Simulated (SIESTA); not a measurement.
# GeSi: 7 runs along one coordinate

System: GeSi (4 atoms in the cell).
Method: Kohn-Sham DFT of a periodic cell, LDA, PseudoDojo 0.4 standard, converted to PSML, no spin polarisation (SIESTA 5.4.2).

The 7 runs differ only in the geometry, by an even scaling of the cell at fixed fractional positions. The structure derives from a Materials Project entry.

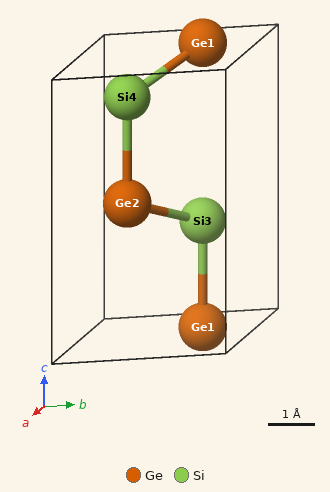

Figure 1. The structure of run 4 (ball-and-stick view of the cell of the calculation, seen slightly off an axis; atoms are numbered from 1 in the order of the input).

### Input of run 4
```
SystemName                      SiGe
SystemLabel                     SiGe
NumberOfSpecies                 2
NumberOfAtoms                   4
%block ChemicalSpeciesLabel
  1  32 Ge
  2  14 Si
%endblock ChemicalSpeciesLabel

LatticeConstant                 1.0 Ang
%block LatticeVectors
     3.9044512986     0.0000000000     0.0000000000
    -1.9522256493     3.3813540124     0.0000000000
     0.0000000000     0.0000000000     6.4507830000
%endblock LatticeVectors
AtomicCoordinatesFormat         Fractional
%block AtomicCoordinatesAndAtomicSpecies
     0.3333333333     0.6666666667     0.0003920000  1  Ge
     0.6666666667     0.3333333333     0.5003920000  1  Ge
     0.3333333333     0.6666666667     0.3746070000  2  Si
     0.6666666667     0.3333333333     0.8746070000  2  Si
%endblock AtomicCoordinatesAndAtomicSpecies

%block kgrid.MonkhorstPack
    8   0   0  0.0
    0   8   0  0.0
    0   0   4  0.0
%endblock kgrid.MonkhorstPack
XC.Functional                   LDA
XC.Authors                      PW92
PAO.BasisSize                   DZP
PAO.EnergyShift                 0.003 Ry
Mesh.Cutoff                     800 Ry
OccupationFunction              FD
ElectronicTemperature           0.05 eV
MaxSCFIterations                120
SCF.MustConverge                false
SCF.Mixer.Method                Pulay
SCF.Mixer.Weight                0.25
SCF.Mixer.History               8
SCF.DM.Tolerance                5.0e-05
SCF.H.Tolerance                 1.0e-03 eV
WriteForces                     true
Charge.Mulliken                 end
BandLinesScale                  ReciprocalLatticeVectors
%block BandLines
    1    0.000000   0.000000   0.000000  \Gamma
   11    0.500000   0.000000   0.000000  M
    7    0.333333   0.333333   0.000000  K
   13    0.000000   0.000000   0.000000  \Gamma
    6    0.000000   0.000000   0.500000  A
   11    0.500000   0.000000   0.500000  L
    7    0.333333   0.333333   0.500000  H
   13    0.000000   0.000000   0.500000  A
    1    0.500000   0.000000   0.500000  L
    6    0.500000   0.000000   0.000000  M
    1    0.333333   0.333333   0.000000  K
    6    0.333333   0.333333   0.500000  H
%endblock BandLines
%block PAO.Basis
  Ge 4
  n=4 0 2
    5.960 0.000
  n=4 1 2
    8.098 0.000
  n=3 2 2
    3.189 0.000
  n=4 2 1
    8.098
%endblock PAO.Basis
```

Command:
```bash
siesta SiGe.fdf > SiGe.out 2>&1
```

Lattice vectors (Å) and fractional positions of run 4:
```
   3.904451    0.000000    0.000000
  -1.952226    3.381354    0.000000
   0.000000    0.000000    6.450783
Ge  0.333333  0.666667  0.000392
Ge  0.666667  0.333333  0.500392
Si  0.333333  0.666667  0.374607
Si  0.666667  0.333333  0.874607
```

Run 6 has the same physical settings and fractional positions; its lattice vectors (Å) are:
```
   3.955832    0.000000    0.000000
  -1.977916    3.425851    0.000000
   0.000000    0.000000    6.535671
```

### Results, with one run withheld

| run | volume per atom (Å³) | free energy per atom, from the lowest run given (meV) | pressure (GPa) | gap on the mesh (eV) |
| --- | --- | --- | --- | --- |
| 1 | 20.014 | 11.60 | 4.15 | 0.37 |
| 2 | 20.440 | 3.29 | 2.16 | 0.40 |
| 3 | 20.866 | 0.00 | 0.37 | 0.44 |
| 4 | 21.291 | 1.19 | −1.22 | 0.40 |
| 5 | 21.717 | 6.38 | −2.65 | 0.34 |
| 6 | 22.143 | ? | ? | ? |
| 7 | 22.569 | 27.08 | −5.04 | 0.23 |

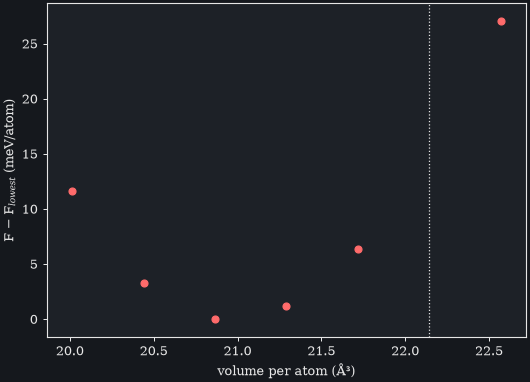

Figure 2. Free energy per atom of the runs given; the dotted line marks run 6.

Fit the runs given and predict run 6.

A cubic polynomial in V^(−2/3) (the Birch–Murnaghan form), fitted to the 6 runs given, misses them by under 0.01 meV per atom. With x = V^(−2/3) − 0.13087 Å⁻², it reads F = 0.21645 − 934.19 x + 6.841e+05 x² + 1.6081e+06 x³ (meV per atom). At run 6 it gives 15.14 meV per atom, and the run itself gives 15.14. The slope of the fit gives a pressure −dF/dV of −3.92 GPa there, and the run prints −3.92 GPa. The fit has its minimum at 20.958 Å³ per atom, where V d²F/dV² gives 80.8 GPa. Cell shape and fractional positions are held, so this is the stiffness under even scaling; the relaxed bulk modulus wasn't computed. The gap on the mesh lies between 0.23 eV (run 7) and 0.44 eV (run 3); run 6 has 0.29 eV. These are gaps of this functional on this mesh, which can miss the band edges; they aren't the measured gap.

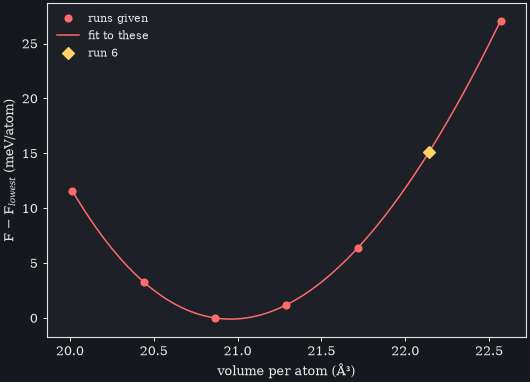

Figure 3. The fit and the withheld run.

### Some lines of the output (run 6)
```
[...]
outcell: Cell volume (Ang**3)        :     88.5720
stepf: Fermi-Dirac step function
siesta: Etot    =     -5087.117601
siesta: FreeEng =     -5087.117723
        iscf     Eharris(eV)        E_KS(eV)     FreeEng(eV)     dDmax    Ef(eV) dHmax(eV)
siesta: E_KS(eV) =            -5087.1839
siesta: E_KS - E_eggbox =     -5087.1839
siesta: Etot    =     -5087.183894
siesta: FreeEng =     -5087.184178
siesta:         Fermi =      -4.838037
siesta: Cell volume =         88.571994 Ang**3
    Orbital volume contribution        =           4.660200 eV
```

Notes: Points of doubt noted for this run: mulliken charges of long orbitals. With a small basis of atomic orbitals these values can differ much from converged plane-wave results.

Wall time of the runs with 4 atoms in the input: LDA band structure, 2.4 min; LDA single point (6 runs), 2.2 to 2.6 min each. They ran on one thread of Intel Xeon Platinum 8259CL (Skylake/Cascade Lake). Launch command of the longest: `siesta < SiGe.fdf > SiGe.out 2>&1`. Each time covers all that its run computed. The hosts were shared with other jobs.
